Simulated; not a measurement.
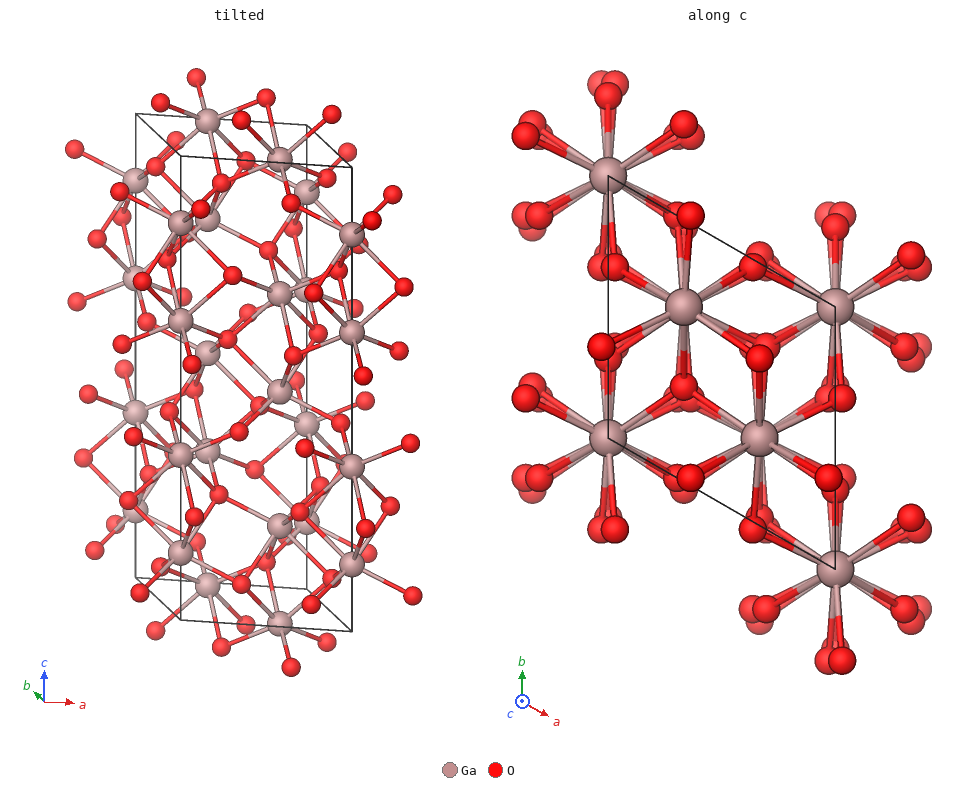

The crystal in a ball-and-stick representation, seen slightly off an axis and along the c axis. The wireframe shows the conventional unit cell. Some neighbours outside the box are added.

Ga$_{2}$O$_{3}$, corundum, space group R-3c (No. 167), a = 4.885 Å, b = 4.885 Å, c = 13.173 Å, α = 90.00°, β = 90.00°, γ = 120.00°. The model was built from a structure listed in the Materials Project. The cell was then strained or its atoms displaced on purpose. An electronic-structure calculation with the program was run on it.

This one geometry was computed with an electronic-structure code (DFT, plane waves, PAW) at three levels of theory: r2SCAN, HSE06 and PBE. It was relaxed with r2SCAN and then strained.

Which level gives the highest pressure at this volume, and what does that say about its equilibrium volume?

Highest: PBE (26.1 GPa), which points to the largest equilibrium volume. Lowest, with the smallest volume: r2SCAN (16.4 GPa) and HSE06 (16.0 GPa). Levels within 0.5 GPa of each other can't be told apart.

How does the band gap change with the level of theory?

PBE: a gap of 3.53 eV, indirect; r2SCAN: a gap of 4.25 eV, indirect; HSE06: a gap of 5.36 eV, indirect.

Collect the results in a table.

| level | cutoff (eV) | k-mesh of the run's cell | gap (eV) | pressure (GPa) |
| --- | --- | --- | --- | --- |
| r2SCAN | 500 | 6×6×6 | 4.25 | 16.4 |
| HSE06 | 420 | 4×4×4 | 5.36 | 16.0 |
| PBE | 420 | 6×6×6 | 3.53 | 26.1 |

Gaps are taken on the k-mesh, the band path or extra points of each run.

Wall-clock times with 10 atoms in the input: PBE single point, 4.9 s on 2 threads; r2SCAN single point, 10 s on 2 threads; HSE06 single point, 46 s on one NVIDIA H100 GPU, with 2 threads. They ran on 2 threads of AMD EPYC 7R13 (Zen 3), plus one NVIDIA H100 GPU for one of the runs. Each time covers all that its run computed. The hosts were shared with other jobs. The program was a development build.
